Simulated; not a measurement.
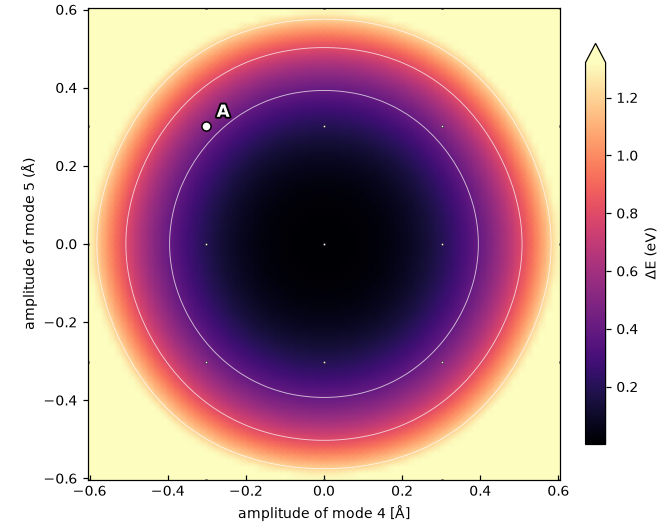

Hf3N4 (R-3m, No. 166; 7 atoms in the cell). The energy is mapped over two normal modes frozen in (zone-centre modes of the 7-atom cell of this scan). Coordinates scanned: (1) amplitude of mode 4 (55 cm⁻¹), largest displacement; (2) amplitude of mode 5 (55 cm⁻¹), largest displacement. Nothing is relaxed (the cell and all other modes fixed). The scan uses a 5 × 5 grid; 9 points were computed and 16 follow by symmetry. Points are written as (first, second). Energies are in eV per cell, from the lowest grid point. All numbers below come from an electronic-structure code, DFT PBE, scalar-relativistic, plane waves, PAW. Settings: cutoff 520 eV, k-mesh 9×9×9, gaussian smearing 0.05 eV, no spin polarisation.

The picture shows a smooth colour map with a few white contour lines, dots at the grid points, one colour for all values above the top of the scale, the point A. Between grid points the surface is interpolated.

> Is A at rest? If not, where is it pushed?

A, at (−0.302 Å, 0.302 Å), is not a stationary point. The computed force is 2.4 eV for each Å towards larger values of the first coordinate and 2.3 eV for each Å towards smaller values of the second coordinate.

PAW datasets: the set soft_1.

Time and hardware: the run behind this (7 atoms in its input) needed 32 min (wall time) on 2 threads of Arm Neoverse N1. The command was `dft run input.yaml --threads 2 --pin off --max-ram 4096MiB --backend cpu --events-out ev --progress --plain --runs-dir out`. The host was shared, and the program was a development build.
